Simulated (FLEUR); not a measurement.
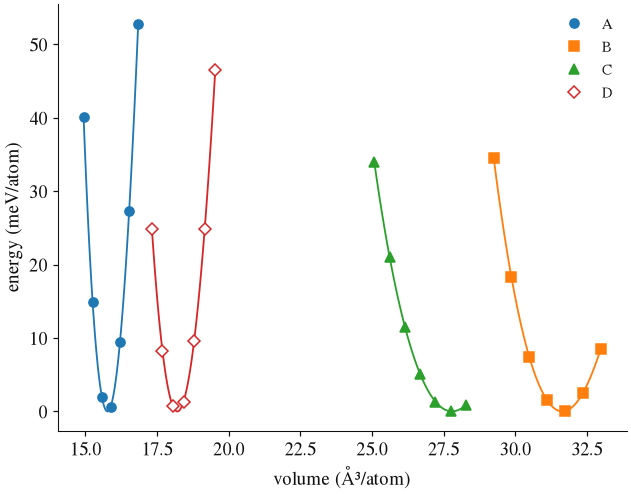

The plot gives the computed energy against volume, with one curve for each element, for Bi, In, Mo and Nb (all in space group Im-3m (No. 229)). The labels are replaced by letters.

Calculation (FLEUR MaX-R8.1 (later development tree)): all-electron LAPW DFT, no spin polarisation; energies at scaled volumes of the given cell, shape and fractions fixed, counted from the fit's minimum, third-order Birch-Murnaghan fit. Level: PBE.

occupations Fermi–Dirac; smearing width 0.05 eV; potentials all electron.

### Which letter stands for which compound?

A: Mo; B: Bi; C: In; D: Nb.

Note: spin-orbit coupling left out, heavy elements (Bi).
